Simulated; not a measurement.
## Run report: Mn3O4, band-structure calculation (part 2 of 2)

Mn3O4 (Fdd2, 14 atoms in the cell); DFT PBE, scalar-relativistic, plane waves, PAW, spin-polarised; cutoff 420 eV, 6×6×6 k-mesh, Gaussian smearing of 0.05 eV, collinear spins. The structure derives from an entry of the Crystallography Open Database.

Geometry of the input (Å; fractional positions):
```
-2.8933  2.8933  4.7853
2.8933  -2.8933  4.7853
2.8602  2.8602  -4.7853
Mn 0.0018  0.0018  0.0036
Mn 0.7518  0.2518  0.5036
Mn 0.8703  0.6299  0.2467
Mn 0.3764  0.6168  0.2467
Mn 0.3668  0.6264  0.7467
Mn 0.3799  0.1203  0.7467
O  0.6069  0.3782  0.2259
O  0.1258  0.4088  0.2756
O  0.1588  0.3758  0.7756
O  0.1282  0.8569  0.7259
O  0.1498  0.8668  0.2756
O  0.6168  0.3998  0.7756
O  0.5978  0.8690  0.7259
O  0.6190  0.8478  0.2259
```

What the program printed, continued
```
  k-point 0 ↑: bands = ["-70.9492", "-70.9471", "-70.3257", "-67.0150", "-67.0125", "-65.6631", "-39.7622", "-39.7561", "-39.7452", "-39.7358", "-39.5451", "-39.5296", "-39.0974", "-39.0965", "-39.0589", "-36.1555", "-36.1526", "-36.0940", "-36.0794", "-35.2667", "-35.2471", "-34.5428", "-34.5267", "-34.4974", "-9.0346", "-8.2043", "-7.9172", "-7.8225", "-7.8065", "-7.8008", "-7.7144", "-7.7054", "3.1184", "3.8082", "3.8959", "3.9236", "4.3596", "4.8902", "4.9401", "5.1464", "5.3015", "5.3176", "5.4024", "5.6129", "5.6514", "5.9508", "6.2008", "6.2926", "6.5660", "6.5696", "6.6687", "7.5049", "7.5784", "7.5856", "7.6706", "7.6941", "8.1774", "8.3892", "8.6315", "8.6628", "8.8767", "8.9127", "8.9807", "9.0979", "9.6770", "9.9430", "10.1223", "10.3592", "10.4869", "11.8994", "12.0927", "12.1557", "12.3134", "12.3635", "12.3963", "12.5468", "12.6792", "12.6865", "13.1715", "13.3007", "13.4322", "13.6548", "13.7316", "13.7666", "13.9375", "14.2613", "14.4022", "17.3521", "17.3582", "18.0134", "18.0185", "18.5374", "18.6236", "18.7574", "20.6631", "20.9990", "21.4766", "22.0661", "22.4545", "22.6466", "23.0713", "23.2009", "23.6374", "24.7709", "25.3639", "25.4557", "25.5494", "26.2500", "26.3575", "26.8759", "28.1426", "28.5695", "28.6178", "29.0516", "29.1423", "29.3184", "29.4270", "29.5161", "29.5575", "29.6437", "29.9711", "30.0282", "30.9022", "30.9291", "31.0920", "31.9191"]
  k-point 1 ↑: bands = ["-70.9492", "-70.9471", "-70.3257", "-67.0150", "-67.0125", "-65.6631", "-39.7620", "-39.7560", "-39.7452", "-39.7358", "-39.5450", "-39.5296", "-39.0974", "-39.0965", "-39.0589", "-36.1557", "-36.1527", "-36.0941", "-36.0796", "-35.2668", "-35.2471", "-34.5428", "-34.5267", "-34.4974", "-8.9419", "-8.1813", "-7.9671", "-7.8777", "-7.8310", "-7.7782", "-7.7536", "-7.7084", "3.3014", "3.9835", "4.0383", "4.1198", "4.4038", "4.7292", "4.9274", "5.1482", "5.2105", "5.3509", "5.4022", "5.6274", "5.7684", "5.8326", "6.0776", "6.1970", "6.5230", "6.5247", "6.9203", "7.1113", "7.2785", "7.3116", "7.4352", "7.6166", "8.2593", "8.6088", "8.6798", "8.7017", "8.8888", "8.9870", "9.0334", "9.1187", "9.6850", "9.9973", "10.0769", "10.3554", "10.5354", "11.8658", "11.9590", "12.1794", "12.1860", "12.3054", "12.4023", "12.5190", "12.6829", "12.7171", "13.1170", "13.2655", "13.5283", "13.6296", "13.7104", "13.7824", "14.1227", "14.2439", "14.4506", "17.5822", "17.5824", "18.0323", "18.1313", "18.6829", "18.9684", "19.1759", "20.6446", "21.0829", "21.5926", "21.9606", "22.5017", "22.5551", "22.7506", "23.4604", "23.5878", "24.7889", "24.8997", "25.3637", "25.7041", "26.2672", "26.6257", "27.3217", "27.3406", "27.6666", "27.8241", "28.2301", "28.4690", "28.5244", "28.7265", "28.9481", "29.2736", "29.6214", "30.3257", "31.4456", "31.5841", "32.3251", "32.5289", "32.9551"]
  k-point 2 ↑: bands = ["-70.9492", "-70.9471", "-70.3257", "-67.0150", "-67.0125", "-65.6631", "-39.7616", "-39.7558", "-39.7452", "-39.7357", "-39.5450", "-39.5296", "-39.0974", "-39.0965", "-39.0589", "-36.1560", "-36.1530", "-36.0944", "-36.0798", "-35.2668", "-35.2471", "-34.5428", "-34.5267", "-34.4974", "-8.6963", "-8.1225", "-8.1175", "-7.9569", "-7.8961", "-7.8351", "-7.7685", "-7.7106", "3.7230", "4.3033", "4.4005", "4.4652", "4.5922", "4.6135", "4.8800", "5.0292", "5.0618", "5.3417", "5.4391", "5.5183", "5.7076", "5.9802", "6.0245", "6.1528", "6.3059", "6.3872", "6.5351", "6.7673", "6.8220", "6.9335", "7.3872", "7.6181", "8.3291", "8.6527", "8.6980", "8.7593", "8.8907", "9.1028", "9.1370", "9.2764", "9.7497", "9.9674", "10.0366", "10.3034", "10.5710", "11.6199", "11.8239", "11.8486", "12.2447", "12.3541", "12.3865", "12.5338", "12.6342", "12.6811", "13.0572", "13.2384", "13.2945", "13.4199", "13.6354", "13.8566", "14.0515", "14.2351", "15.6202", "17.6226", "17.9600", "18.1823", "18.3285", "18.9383", "19.9661", "20.2688", "20.6122", "21.3132", "21.7037", "22.1002", "22.2158", "22.8059", "22.9473", "23.3145", "24.2020", "24.2324", "24.4253", "24.9037", "25.4345", "25.4919", "26.2367", "26.5184", "26.8132", "27.1495", "27.3478", "27.5270", "27.7055", "27.8253", "28.3288", "28.8450", "29.2152", "30.1350", "30.7534", "31.9706", "32.1851", "32.3459", "32.5510", "33.0554"]
  k-point 67 ↓: bands = ["-70.9483", "-70.9481", "-70.3257", "-67.0139", "-67.0136", "-65.6631", "-39.7589", "-39.7585", "-39.7406", "-39.7405", "-39.5388", "-39.5366", "-39.0974", "-39.0965", "-39.0589", "-36.1543", "-36.1540", "-36.0866", "-36.0865", "-35.2585", "-35.2557", "-34.5428", "-34.5267", "-34.4974", "-8.6347", "-8.6273", "-7.8850", "-7.8827", "-7.7868", "-7.7867", "-7.7382", "-7.7233", "3.7684", "3.7787", "4.2652", "4.2659", "4.4774", "4.6192", "5.2110", "5.2238", "5.3844", "5.4781", "5.5311", "5.6169", "5.6509", "5.7002", "6.0837", "6.1243", "6.1993", "6.2421", "6.3931", "6.3959", "7.2733", "7.2769", "7.7040", "7.7109", "8.4701", "8.5425", "8.7320", "8.7641", "8.8873", "8.9053", "9.0683", "9.4357", "9.4718", "9.6785", "10.0013", "10.1536", "10.1745", "12.1301", "12.2262", "12.2357", "12.2520", "12.3031", "12.3431", "12.4419", "12.5320", "12.7686", "12.8750", "13.1298", "13.2651", "13.6497", "13.7689", "13.8073", "14.3491", "14.4137", "15.7185", "16.0416", "18.3975", "18.4442", "19.3426", "19.5237", "20.3516", "20.5690", "20.9266", "20.9448", "21.3651", "21.6026", "22.5307", "22.6510", "22.8869", "23.0152", "23.2744", "23.5273", "23.7642", "23.8323", "24.1020", "24.1689", "25.0338", "25.3040", "26.8590", "27.1601", "28.8621", "28.9260", "29.3175", "29.3645", "29.6219", "29.6435", "29.7401", "29.7850", "31.9662", "32.1906", "32.3453", "32.3883", "33.2435", "33.2472"]
--- Löwdin populations: 14 sites ---
  site symbol       q [e]    m [muB]
     0     Mn     13.7475     4.3714
     1     Mn     13.7475    -4.3714
     2     Mn     13.7351     3.5747
     3     Mn     13.7351     3.5747
     4     Mn     13.7351    -3.5747
     5     Mn     13.7351    -3.5747
     6      O      6.8621     0.0202
     7      O      6.8648     0.0748
     8      O      6.8648    -0.0748
     9      O      6.8621    -0.0202
    10      O      6.8648     0.0748
    11      O      6.8648    -0.0748
    12      O      6.8621    -0.0202
    13      O      6.8621     0.0202
  spilling = 0.004763 (of n_electrons = 138.000000)
```

File populations.tsv
```
# site	symbol	l	j	q_up	q_dn
# orbitals = lowdin
# n_electrons = 138.000000
# spilling = 0.004763
0	Mn	0_3S	-	0.999740	0.999776
0	Mn	0_4S	-	0.221381	0.187659
0	Mn	1_3P	-	2.998425	2.997508
0	Mn	2_3D	-	4.839917	0.503117
1	Mn	0_3S	-	0.999776	0.999740
1	Mn	0_4S	-	0.187659	0.221381
1	Mn	1_3P	-	2.997508	2.998425
1	Mn	2_3D	-	0.503117	4.839917
2	Mn	0_3S	-	0.999511	0.999583
2	Mn	0_4S	-	0.238491	0.201762
2	Mn	1_3P	-	2.998383	2.998446
2	Mn	2_3D	-	4.418483	0.880403
3	Mn	0_3S	-	0.999511	0.999583
3	Mn	0_4S	-	0.238491	0.201762
3	Mn	1_3P	-	2.998383	2.998446
3	Mn	2_3D	-	4.418483	0.880403
4	Mn	0_3S	-	0.999583	0.999511
4	Mn	0_4S	-	0.201762	0.238491
4	Mn	1_3P	-	2.998446	2.998383
4	Mn	2_3D	-	0.880403	4.418483
5	Mn	0_3S	-	0.999583	0.999511
5	Mn	0_4S	-	0.201762	0.238491
5	Mn	1_3P	-	2.998446	2.998383
5	Mn	2_3D	-	0.880403	4.418483
6	O	0_2S	-	0.907999	0.911016
6	O	1_2P	-	2.533145	2.509903
7	O	0_2S	-	0.918467	0.899933
7	O	1_2P	-	2.551309	2.495074
8	O	0_2S	-	0.899933	0.918467
8	O	1_2P	-	2.495074	2.551309
9	O	0_2S	-	0.911016	0.907999
9	O	1_2P	-	2.509903	2.533145
10	O	0_2S	-	0.918467	0.899933
10	O	1_2P	-	2.551309	2.495074
11	O	0_2S	-	0.899933	0.918467
11	O	1_2P	-	2.495074	2.551309
12	O	0_2S	-	0.911016	0.907999
12	O	1_2P	-	2.509903	2.533145
13	O	0_2S	-	0.907999	0.911016
13	O	1_2P	-	2.533145	2.509903
```

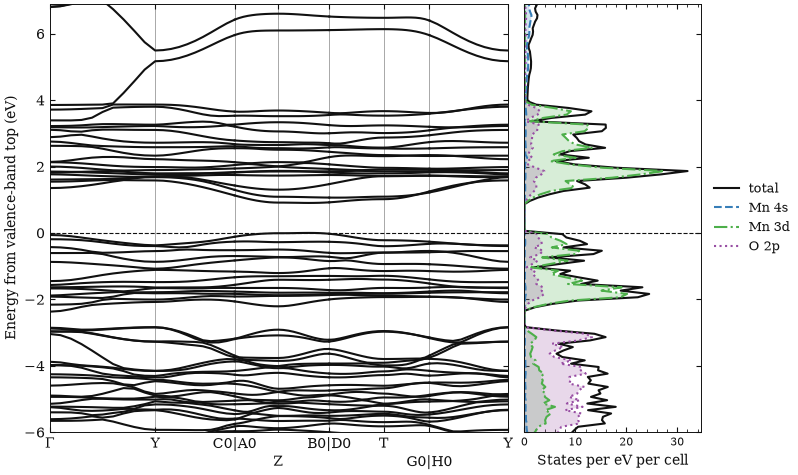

Band structure along Γ–Y–C0|A0–Z–B0|D0–T–G0|H0–Y and density of states (projected on Löwdin-orthogonalised atomic shells), with energies from the valence-band top. There is a gap of 0.90 eV on this path, direct, at between Z and B0.

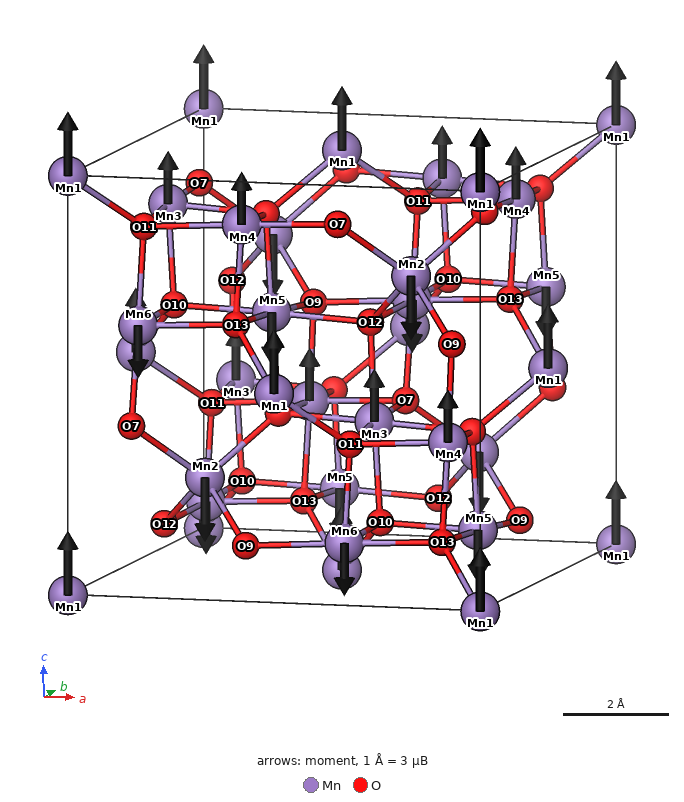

Magnetic moments of the sites as black arrows (ball-and-stick view of the cell 4 times as large as that of the calculation, set on its symmetry axes, seen slightly off an axis; atoms are numbered from 1 in the order of the input); small moments hardly show. The run is collinear, so the axis drawn is arbitrary. Site moments: Mn1 (3.74 μB); Mn2 (−3.74 μB); Mn3, Mn4 (3.07 μB); Mn5, Mn6 (−3.07 μB). They are counted near the atoms and needn't add up to the moment of the cell.

Cost: the run behind this (14 atoms in its input, 2 SCF iterations) needed 2.3 min of wall time on 4 threads of AMD EPYC 9R45 (Zen 5), with a peak memory of 4.4 GiB. Command: `dft run input.yaml --threads 4 --pin off --max-ram 10240MiB --backend cpu --events-out ev --progress --plain --runs-dir out`. The host was shared, so the time is rough. The program was a development build.
